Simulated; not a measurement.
## Electronic structure of NaHF2 in real space

```
Na H F
1.0
     4.95656    0.00000   -0.04680
     0.00000    5.66625    0.00000
    -0.53491    0.00000    3.09258
Na H F
2 2 4
Direct
  0.00000 0.73931 0.50000
  0.50000 0.23931 0.50000
  0.00000 0.09707 0.00000
  0.50000 0.59707 0.00000
  0.20830 0.07976 0.90083
  0.70830 0.57976 0.90083
  0.29170 0.57976 0.09917
  0.79170 0.07976 0.09917
```

Space group C2; a structure from a database of computed crystals, not necessarily the ambient phase; started from the database structure prototype, which need not be the ambient phase.

Theory: DFT, HSE06, plane waves, PAW.

In a PAW calculation such maps are meaningful between the atoms, not at the nuclei.

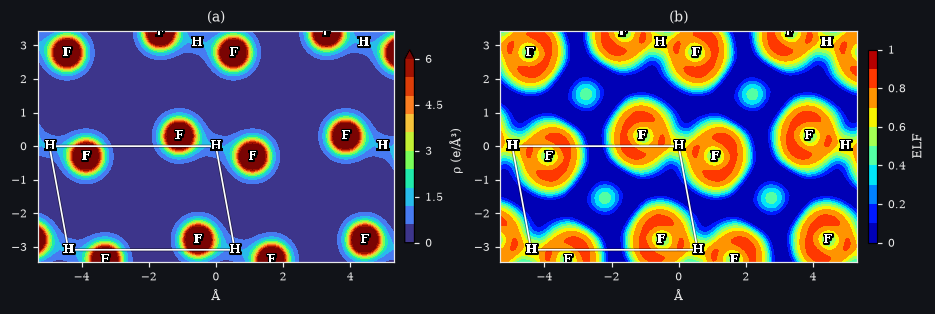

Figure 1. (a) valence pseudo-density; (b) ELF on the (010) plane of the conventional cell.

Read the bonding off the picture.

Atoms in the plane: H and F.
Atoms just off the plane (Na, 0.8 Å away) can leave unmarked features too.
F–H (1.13 Å): the density is about 2.9 e/Å³ at the midpoint; the ELF peaks at about 0.80 between the atoms.
Between the atoms the lowest density in this plane is 0.03 e/Å³.

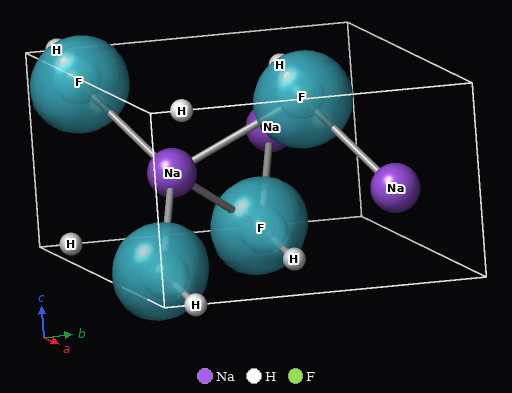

Figure 2. Isosurface of the electron localisation function at 0.75 (cyan), seen slightly off an axis. Core shells and regions of very low density are left out. Sticks mark near contacts.

Identify the bonds, lone pairs and shells in this picture.

At this value the surface marks out four regions on F in which the atom's valence shell and bonds are merged, counted in one cell of 8 atoms. Any copies at cell faces, edges or corners count once.


 Na–F (2.27 Å): the ELF is about 0.05 at the midpoint; an ionic contact with no shared pair.

Does the calculation make it a metal, or give it a gap?

It is gapped, with a Kohn–Sham gap of 9.0 eV on the k-point mesh, an upper bound to the gap of this method.

Cost: the HSE06 single point behind this (4 atoms in its input) took 20 s of wall time on 4 threads of Intel Xeon at 2.5 GHz (Skylake/Cascade Lake), with a peak memory of 0.75 GiB. Command: `dft run input.yaml --threads 4 --pin off --max-ram 4608MiB --backend cpu --events-out ev --progress --plain --runs-dir out`. The host was shared with other jobs. The program was a development build.
